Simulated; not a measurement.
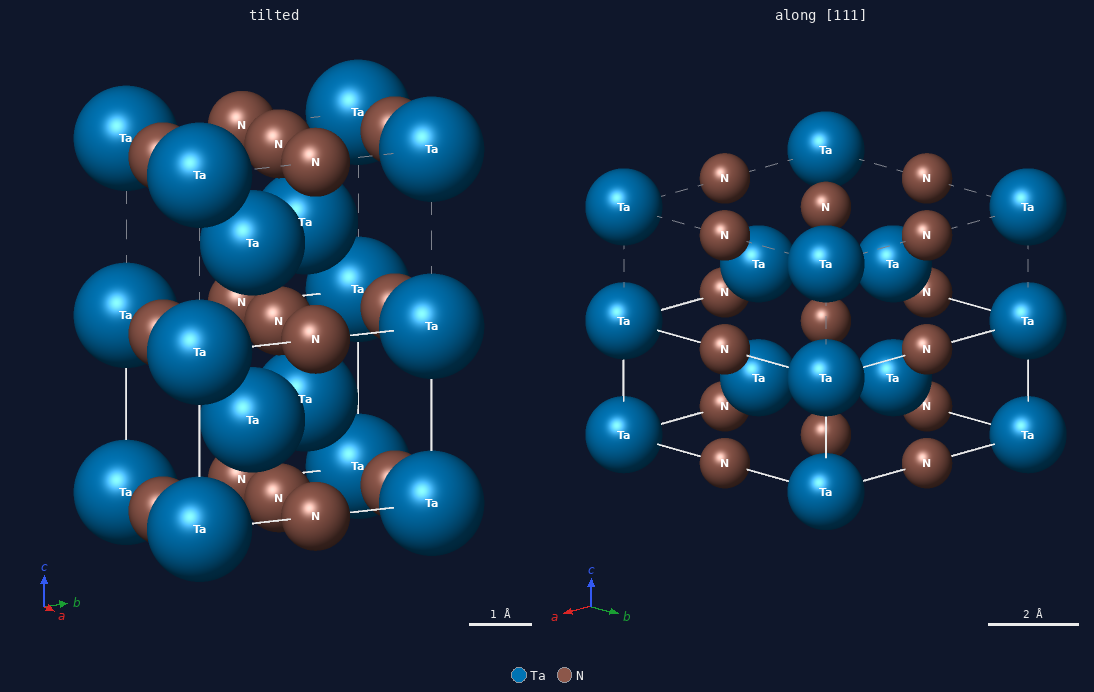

Spheres-only representation of a periodic structure, projected slightly off an axis and along [111]. The drawing covers 1×1×2 cells, and the solid lines enclose one conventional unit cell.

Write a short crystallographic description.

It has the composition TaN. The symmetry is that of P6/mmm (No. 191), on a primitive hexagonal lattice. It has 6 atoms to the cell (3 Ta, 3 N).

Provenance: a structure as deposited in the Crystallography Open Database. It was relaxed with DFT PBE, scalar-relativistic, plane waves, PAW under a constraint or pressure on the cell, so some stress remains.

At this level of theory the cell isn't at rest (compressed, at 8 GPa), so its distances can differ from those at equilibrium, the more so the softer the solid.

A run of the calculation behind this (6 atoms in its input) took 64 s on one thread of Arm Neoverse V1, with a peak memory of 0.49 GiB. The host was shared, and the program was a development build.
